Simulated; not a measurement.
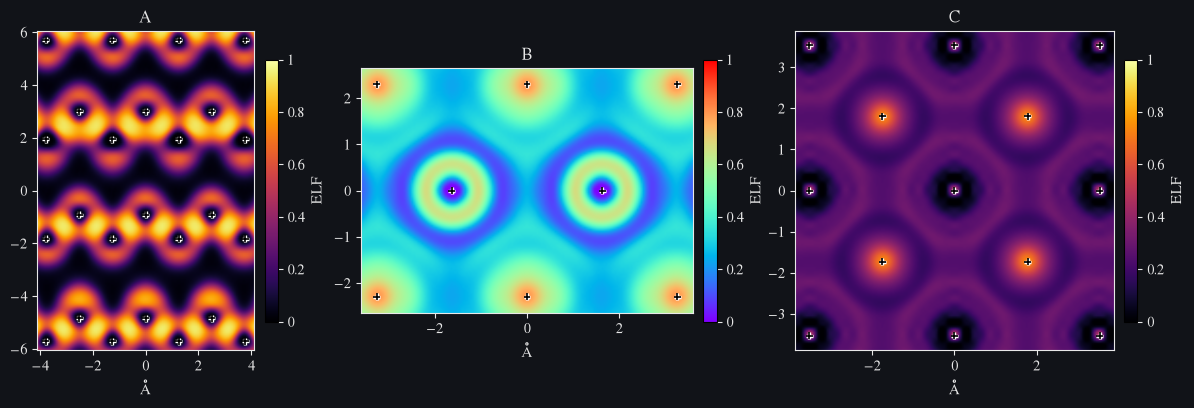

The electron localisation function of 3 systems, each on a plane through atoms (crosses mark nuclei in the plane).

The calculation used an electronic-structure code, Kohn-Sham DFT of a periodic cell, PBE, built-in PAW.

System 1: TiAu, the (011) plane of the conventional cell. Space group Pm-3m.

System 2: BC5, the (010) plane of the conventional cell. Space group I-4m2; a cell that goes back to a database of computed crystals (as listed there, or changed since), not necessarily the ambient phase.

```
CELL_PARAMETERS angstrom
2.51605 0.00000 0.00000
0.00000 2.51605 0.00000
0.00000 0.00000 11.40976
ATOMIC_POSITIONS crystal
C 0.50000 0.00000 0.08012
C 0.00000 0.50000 0.58012
C 0.50000 0.00000 0.41988
C 0.00000 0.50000 0.91988
C 0.50000 0.50000 0.00000
C 0.00000 0.00000 0.50000
C 0.00000 0.00000 0.15628
C 0.50000 0.50000 0.65628
C 0.50000 0.50000 0.34372
C 0.00000 0.00000 0.84372
B 0.00000 0.50000 0.25000
B 0.50000 0.00000 0.75000
```

System 3: GaNi3, the (001) plane of the conventional cell. Space group P1; a structure from a database of computed crystals, not necessarily the ambient phase; changed on purpose from its base cell (atoms moved at random by about 0.05 A); not relaxed (largest force 0.5 eV/Å); computed pressure about 8 GPa in this cell; spin-polarised.

```xyz
4
Lattice="3.5365 0.0000 0.0000 0.0000 3.5365 0.0000 0.0000 0.0000 3.5365" Properties=species:S:1:pos:R:3 pbc="T T T"
Ga    3.5349    3.5111    3.5154
Ni    1.7823    1.7815    0.0083
Ni    3.5179    1.7649    1.7681
Ni    1.7837    3.5223    1.7171
```

Question: Which map belongs to which system?

Answer: Panel A is system 2, BC5: the plane holds C and B. C–C (1.53 Å): the ELF peaks at about 0.95 between the atoms. Panel B is system 1, TiAu: the plane holds Au and Ti. Ti–Au (2.82 Å): the ELF is about 0.30 at the midpoint. Panel C is system 3, GaNi3: the plane holds Ga and Ni. Ga–Ni (2.46 Å): the ELF is about 0.30 at the midpoint (no shared electron pair shows on this line).

Cost: 3 timed runs behind this (PBE single point; inputs of 2 to 6 atoms) took 1.5 to 81 s of wall time each, on 2 threads of various AMD EPYC and Arm Neoverse processors. Launch command: `dft run input.yaml --threads 2 --pin off --max-ram 5120MiB --backend cpu --events-out ev --progress --plain --runs-dir out`. The hosts were shared, so the times are rough. The program was a development build.
